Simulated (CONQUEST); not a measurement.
**ZrB2: 7 runs along one coordinate**

System: ZrB2 (6 atoms in the cell).
Method: Kohn-Sham DFT of a periodic cell, PBE, PseudoDojo NC PBE, no spin polarisation (CONQUEST 1.3).

The 7 runs differ only in the geometry, by an even scaling of the cell at fixed fractional positions. The structure derives from an entry of the Crystallography Open Database.

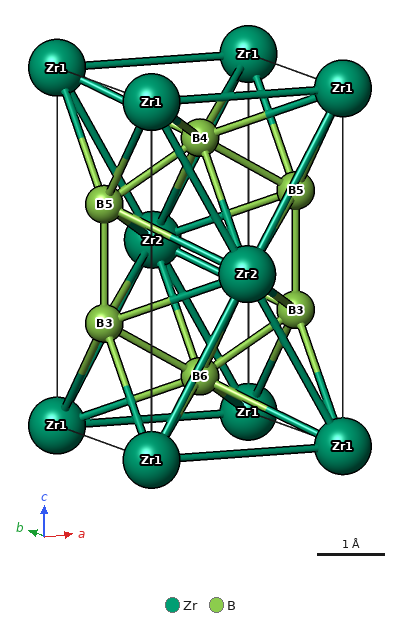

Figure 1. The structure of run 4 (ball-and-stick view of the cell of the calculation, seen slightly off an axis; atoms are numbered from 1 in the order of the input).

**Input of run 4**
```
IO.Title ZrB2
IO.Coordinates coords.dat
IO.FractionalAtomicCoords T
IO.Iprint 2
IO.Iprint_init 1
General.NumberOfSpecies 2
General.PseudopotentialType hamann
AtomMove.TypeOfRun static
AtomMove.FullStress T
Grid.PointsAlongX 32
Grid.PointsAlongY 36
Grid.PointsAlongZ 60
DM.SolutionMethod diagon
Diag.MPMesh T
Diag.GammaCentred T
Diag.MPMeshX 5
Diag.MPMeshY 5
Diag.MPMeshZ 3
Diag.kT 0.00183747
minE.SCTolerance 1e-6
SC.MaxIters 100
IO.AtomChargeOutput T
%block ChemicalSpeciesLabel
1 91.220 Zr
2 10.810 B
%endblock
```

Command:
```bash
Conquest
```

Lattice vectors (Å) and fractional positions of run 4:
```
   3.170000    0.000000    0.000000
   0.000000    3.533000    0.000000
   0.000000    0.000000    5.490601
Zr  0.000000  0.000000  0.000000
Zr  0.500000  0.000000  0.500000
B   0.000000  0.500000  0.333333
B   0.500000  0.500000  0.833333
B   0.000000  0.500000  0.666667
B   0.500000  0.500000  0.166667
```

Run 6 has the same physical settings and fractional positions; its lattice vectors (Å) are:
```
   3.211715    0.000000    0.000000
   0.000000    3.579492    0.000000
   0.000000    0.000000    5.562854
```

**Results, with one run withheld**

```tsv
run	volume per atom (Å³)	free energy per atom, from the lowest run given (meV)	pressure (GPa)
1	9.634	41.33	19.97
2	9.839	19.89	13.61
3	10.044	6.30	7.68
4	10.249	0.00	2.39
5	10.454	0.00	−2.28
6	10.659	?	?
7	10.864	16.93	−10.60
```

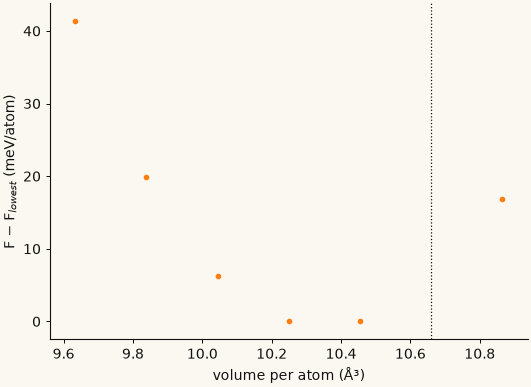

Figure 2. Free energy per atom of the runs given; the dotted line marks run 6.

Fit the runs given and predict run 6.

A cubic polynomial in V^(−2/3) (the Birch–Murnaghan form), fitted to the 6 runs given, misses them by at most 0.04 meV per atom. With x = V^(−2/3) − 0.21307 Å⁻², it reads F = 1.6886 + 1975.9 x + 3.9684e+05 x² + 2.5982e+05 x³ (meV per atom). At run 6 it gives 5.86 meV per atom, and the run itself gives 5.78. The slope of the fit gives a pressure −dF/dV of −6.68 GPa there, and the run prints −6.62 GPa. The two needn't agree exactly: the fit is approximate, and the printed stress carries an error of its own. The fit has its minimum at 10.349 Å³ per atom, where V d²F/dV² gives 241 GPa. Cell shape and fractional positions are held, so this is the stiffness under even scaling; the relaxed bulk modulus wasn't computed.

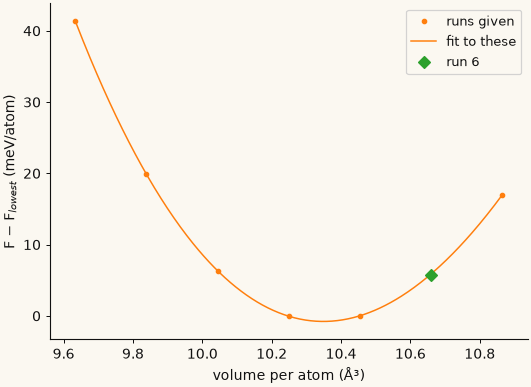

Figure 3. The fit and the withheld run.

**Some lines of the output (run 6)**
```
[...]
          DFT Total Energy                 :      -113.156109709228787 Ha
          Free Energy (E-TS)               :      -113.185523404171889 Ha
          DFT Total Energy                 :      -113.184835931149252 Ha
          Free Energy (E-TS)               :      -113.185359938536664 Ha
          DFT Total Energy                 :      -113.185051985203614 Ha
          Free Energy (E-TS)               :      -113.185298874437180 Ha
          DFT Total Energy                 :      -113.185154356638819 Ha
          Free Energy (E-TS)               :      -113.185298743613899 Ha
          DFT Total Energy                 :      -113.185157264950405 Ha
          Free Energy (E-TS)               :      -113.185298916105495 Ha
          DFT Total Energy                 :      -113.185157513533369 Ha
      | Free Energy as E-TS      =      -113.185298916105495 Ha
      |* DFT total energy        =      -113.185157513533369 Ha
    force: Average pressure:     -6.62280683 GPa
```

Notes: With a small basis of atomic orbitals these values can differ much from converged plane-wave results.

Timing: 7 timed runs behind this (PBE equation of state) took 70 to 89 s of wall time each (median 74 s), on one thread of Intel Xeon 6975P-C (Granite Rapids). The hosts were shared with other jobs, which can slow a run.
